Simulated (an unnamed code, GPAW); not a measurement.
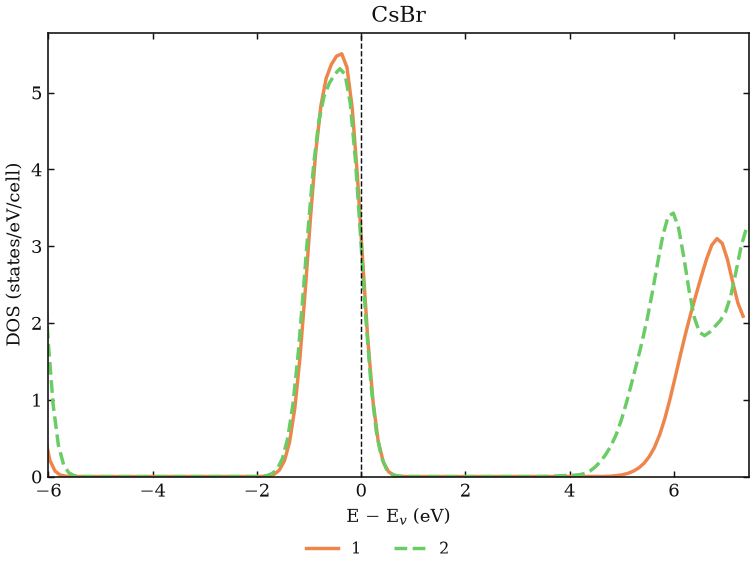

Total densities of states of CsCl-type CsBr, space group Pm-3m, 2 atoms in the cell (cubic a = 4.326 Å), by two methods on the same cell. The DOS curves are built from the levels of the k mesh with Gaussians 0.55 eV wide, which also blur the band edges; ripples of that width can come from the mesh. Each is counted from its own valence-band top.

Which curve is which? The methods: LDA (unnamed code), r2SCAN (GPAW).

Answer. 1 is r2SCAN (GPAW); 2 is LDA (unnamed code). r2SCAN (GPAW) gives a gap of 5.18 eV and LDA (unnamed code) gives a gap of 4.03 eV.

Settings. r2SCAN (GPAW): GPAW PAW data sets (gpaw-data 1.2.1), no spin polarisation, no spin-orbit coupling, 6×6×6 k mesh, 600 eV cutoff, Fermi-Dirac smearing of 0.05 eV (GPAW 26.7.0). LDA (unnamed code): unnamed-code PAW, no spin polarisation, no spin-orbit coupling, 6×6×6 k mesh, 420 eV cutoff, Fermi-Dirac smearing of 0.05 eV (unnamed code).

Gaps are the smallest over all k points computed. The two runs differ in program as well. Spin-orbit coupling is left out, which matters for Cs and Br. The PAW data sets were made with another functional. LDA, GGA and most meta-GGA functionals understate gaps.

Wall-clock times with 2 atoms in the input: LDA band structure in the unnamed code, 3.7 s on one thread of Intel Xeon at 2.3 GHz. The hosts were shared with other jobs. The unnamed code was a development build.
